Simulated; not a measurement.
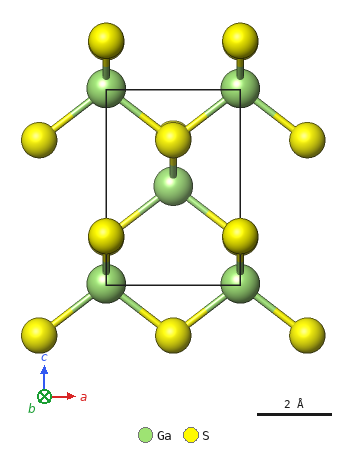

Solid Ga2S3 (set up in Imm2), before the relaxation. A ball-and-stick model of the conventional cell (2 times the calculation's cell), seen along the b axis. Lengths and directions refer to the drawn axes.

Case: volume × 0.97, shape and atoms relaxed.

These are results of DFT r2SCAN, scalar-relativistic, plane waves, PAW, not measurements.

Input
```yaml
crystal:
  lattice:
    - [-1.8195657942, 5.5108498774, 2.65203676]
    - [1.8195657942, -5.5108498774, 2.65203676]
    - [1.8195657942, 5.5108498774, -2.65203676]
  atoms:
    - { symbol: Ga, position: [0.1662255455, 0.0070233779, 0.1592021676] }
    - { symbol: Ga, position: [0.8478212104, 0.0070233779, 0.8407978324] }
    - { symbol: S, position: [0.9084579939, 0.2424337648, 0.6660242291] }
    - { symbol: S, position: [0.5764095357, 0.2424337648, 0.3339757709] }
    - { symbol: S, position: [0.2510847245, 0.2510847245, 0.0] }
basis:
  ecutwfc: 500
kpoints:
  mp_grid: { grid: [10, 10, 10] }
hamiltonian:
  xc: r2scan
scf:
  occupations: { method: gaussian, width: 0.02 }
output:
  forces: true
  stress: true
  eigenvalues: true
relax:
  adjacent_minimum: "off"
  f_tol: 0.01
  max_steps: 30
  cell: { stress_tol: 0.1, fix: [volume] }
```

Question: Where does the relaxation end?

Answer: Over 3 accepted moves (4 points after the start) the energy falls by 2.6 meV per atom. Largest force component: 0.34 eV/Å at the start, 0.007 eV/Å at the end. The pressure goes from 2.48 to 1.18 GPa. At 1 point the geometry stayed and the basis and grid were re-selected for the new cell (energy shift of less than 0.05 meV per atom at most each time). S5 moves most relative to the cell: 0.039 Å along +c. By element the largest moves are S 0.039 Å, Ga 0.004 Å. The drawn cell changes at constant volume: a 3.639 → 3.652 Å (+0.3 %), b 11.022 → 11.031 Å (+0.1 %), c 5.304 → 5.281 Å (−0.4 %). Among the contacts that change: Ga1–S5 2.181 → 2.198 Å, Ga1–S3 2.299 → 2.314 Å. The space group stays Imm2 (No. 44).

The r2SCAN fixed-volume relaxation behind this (5 atoms in its input) took 3.2 min on one thread (processor not recorded). The program was a development build.
